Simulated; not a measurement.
# A series of single points on Ir

System: Ir (2 atoms in the cell).
Method: DFT LDA, scalar-relativistic, plane waves, PAW, no spin polarisation.

The 7 runs differ only in the geometry, by a shift of atoms along one path in a fixed cell. The shift s is measured from run 4: Ir2 moves along the Cartesian direction (0.58, 0.58, −0.58), and Ir1 with it in fixed proportion. The structure derives from an entry of the Crystallography Open Database.

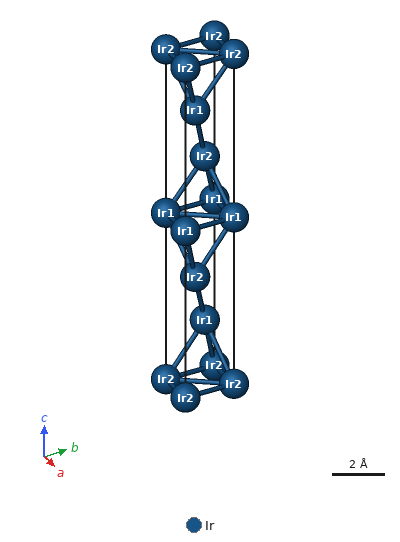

Figure 1. The structure of run 4 (ball-and-stick view of the cell 3 times as large as that of the calculation, set on its symmetry axes, seen slightly off an axis; atoms are numbered from 1 in the order of the input). An atom can appear more than once, as a periodic image.

**Input of run 4**
```yaml
crystal:
  lattice:
    - [0.0, -1.9197, -1.9197]
    - [-1.9197, 0.0, -1.9197]
    - [1.9197, 1.9197, -3.8394]
  atoms:
    - { symbol: Ir, position: [0.5022539034, 0.5022539034, 0.4932331195] }
    - { symbol: Ir, position: [-0.0022539034, -0.0022539034, 0.0067668805] }
basis:
  ecutwfc: 420
kpoints:
  mp_grid: { grid: [24, 24, 20] }
hamiltonian:
  xc: lda
scf:
  occupations: { method: gaussian, width: 0.15 }
output:
  forces: true
  stress: true
  eigenvalues: true
```

Command:
```bash
dft run input.yaml --threads 2 --pin off --max-ram 5120MiB --backend cpu --events-out ev --progress --plain --runs-dir out
```

Run 3 differs from it as follows:
```diff
-    - { symbol: Ir, position: [0.5022539034, 0.5022539034, 0.4932331195] }
-    - { symbol: Ir, position: [-0.0022539034, -0.0022539034, 0.0067668805] }
+    - { symbol: Ir, position: [0.5011269517, 0.5011269517, 0.4966165597] }
+    - { symbol: Ir, position: [-0.0011269517, -0.0011269517, 0.0033834403] }
```

**Results, with one run withheld**

| run | shift s of Ir2 (Å) | free energy per atom, from the lowest run given (meV) | pressure (GPa) | force along the path (eV/Å) |
| --- | --- | --- | --- | --- |
| 1 | −0.1500 | 184.20 | 3.58 | 6.816 |
| 2 | −0.0900 | 35.63 | −5.49 | 3.194 |
| 3 | −0.0150 | ? | ? | ? |
| 4 | 0.0000 | 0.00 | −7.73 | −1.571 |
| 5 | 0.0150 | 14.78 | −6.80 | −2.372 |
| 6 | 0.0600 | 96.36 | −1.74 | −4.926 |
| 7 | 0.0750 | 136.74 | 0.73 | −5.848 |

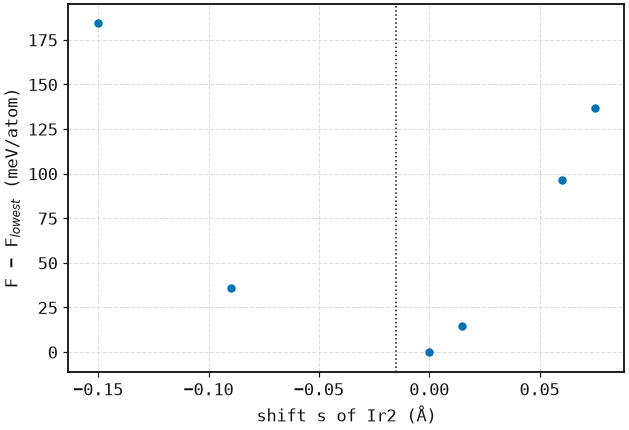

Figure 2. Free energy per atom of the runs given; the dotted line marks run 3.

What should run 3 give?

A cubic polynomial in the coordinate, fitted to the 6 runs given, misses them by at most 0.64 meV per atom. With x = s + 0.0150, it reads F = −9.7089 + 415.96 x + 13529 x² − 1399.5 x³ (meV per atom). At run 3 it gives −9.71 meV per atom, and the run itself gives −8.82. The slope of the fit gives a force −dF/ds of −0.832 eV/Å along the path (summed over the atoms that move), and the printed forces give −0.783 eV/Å. The fit has its minimum at s = −0.0303 Å.

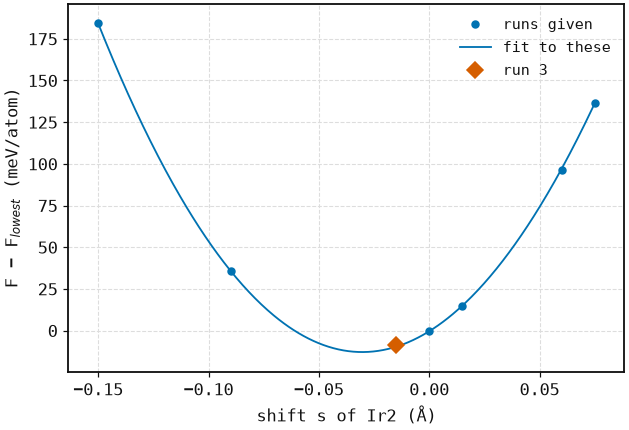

Figure 3. The fit and the withheld run.

**Output, shortened to warnings, some set-up lines, iterations and results (run 3)**
```
Warning: the atoms were moved onto the symmetric positions of the space group found under crystal.symmetry.tolerance 1.0e-5 (fractional; no operation is sought that the atoms, as they stand in a round, miss by more than twice it, and no atom is moved by as much as it), and the run uses the moved positions. Before a round's move an operation carried an atom to 7.02e-6 Å from where it should land, …
Warning: crystal.symmetry: narrowed to the stabiliser of the k-point mesh — unitary ops 12 → 4; excluded 8 operations that carry a point of the 24×24×20 mesh (shift [0, 0, 0]) off the mesh (the run samples exactly the mesh kpoints.mp_grid names, as under crystal.symmetry.detect: false, and its converged state has the mesh's symmetry, not the crystal's; ε∞, the Born charges and the force constants …
Basis set: ecut = 420 eV, 555 PW (Γ)
Symmetry: 4 space group operations
k-points: 3014 of 11520
Initial density: superposition of atomic densities (neutral atoms: chi_scale 0, normalization atom), corrected by the library's trained network
[...]
SCF iter   1: F=—  HF=-23326.772836 eV  |F-HF|=—  |Δ(HF+E_count)|=         —  Δρ=5.78e-3  dr2=1.54e-3  ethr=1.77e-3  ⟨swp⟩=4.4  Hψ=236533  notcnv=0
SCF iter   2: F=—  HF=-23326.774284 eV  |F-HF|=—  |Δ(HF+E_count)|=   1.45e-3  Δρ=3.29e-3  dr2=5.34e-4  ethr=4.53e-6  ⟨swp⟩=2.0  Hψ=113430  notcnv=0
SCF iter   3: F=—  HF=-23326.774469 eV  |F-HF|=—  |Δ(HF+E_count)|=   1.86e-4  Δρ=2.28e-4  dr2=4.11e-6  ethr=1.57e-6  ⟨swp⟩=1.9  Hψ=103591  notcnv=0
SCF iter   4: F=—  HF=-23326.774468 eV  |F-HF|=—  |Δ(HF+E_count)|=   1.85e-6  Δρ=4.90e-5  dr2=3.95e-7  ethr=1.21e-8  ⟨swp⟩=2.7  Hψ=115015  notcnv=0
SCF iter   5: F=—  HF=-23326.774468 eV  |F-HF|=—  |Δ(HF+E_count)|=   4.93e-8  Δρ=2.20e-5  dr2=4.50e-7  ethr=1.16e-9  ⟨swp⟩=2.2  Hψ=96583  notcnv=0
SCF iter   6: F=-23326.774467 eV  HF=-23326.774467 eV  |F-HF|=1.59e-8  |Δ(HF+E_count)|=   1.11e-7  Δρ=7.64e-6  dr2=1.96e-8  ethr=2.94e-10  ⟨swp⟩=3.1  Hψ=226114  notcnv=0
SCF 1 converged in 6 iterations: F = -23326.774467 eV  dr2 = 1.96e-8
SCF converged after 6 iterations
Free energy (F): -23326.774467 eV
Harris-Foulkes:  -23326.774467 eV  (|F-HF|=1.59e-8)
Internal energy: -23326.754094 eV  (E = F + TS)
E sigma→0 (E₀):  -23326.764281 eV
Entropy (-TS):   -0.020374 eV (-10.187 meV/atom)
Fermi energy:    25.453965 eV
--- Per-component energies (eV) ---
  E_band       = -177.530403
  E_kinetic    = 1247.316555
  E_local      = -2144.125705  (includes V_loc(G=0)·N_el)
  E_nonlocal   = 159.410361
  E_hartree    = 818.240275
  E_xc         = -533.218047
  E_vxc        = -600.258105  (∫ρ·V_xc dr)
  E_paw        = -17906.458032  (= ΣΔE_a)
  E_vpaw       = -476.357753  (= ΣTr[D̂ρ^β])
  E_aug_tail   = 0.000086  (compensation charges beyond the density's cutoff)
  E_ewald      = -4968.742792
  E_core_change = 0.823204  (= ΣΔE_core)
  E_smearing   = -0.020374  (= −TS)
  E_closure    = 0.000000  (closes the sum)
  Σ components = -23326.774467   (vs F -23326.774467, Δ=0.00e0)
--- Forces (eV/Å), atoms counted from 1 ---
  atom   1  Ir     0.22598828     0.22598828    -0.22607095
  atom   2  Ir    -0.22598828    -0.22598828     0.22607095
  max |Σ_I F_I| component: 2.78e-17 eV/Å
--- Stress (GPa, compression-positive) ---
       -8.287906       0.077192      -0.070346
        0.077192      -8.287906      -0.070346
       -0.070346      -0.070346      -8.290214
  P = ⅓ Tr σ = -8.2887 GPa (-82.887 kbar)
```

The program warns: the structure was made exactly symmetric; the k-point mesh lowers the symmetry that the run can use. Spin–orbit coupling is left out, which matters for Ir.

Cost: 7 timed runs behind this (LDA single point; inputs of 2 atoms) took 11 to 12 s of wall time each (median 12 s), on 2 threads of AMD EPYC 9R45 (Zen 5). The hosts were shared with other jobs. The program was a development build.
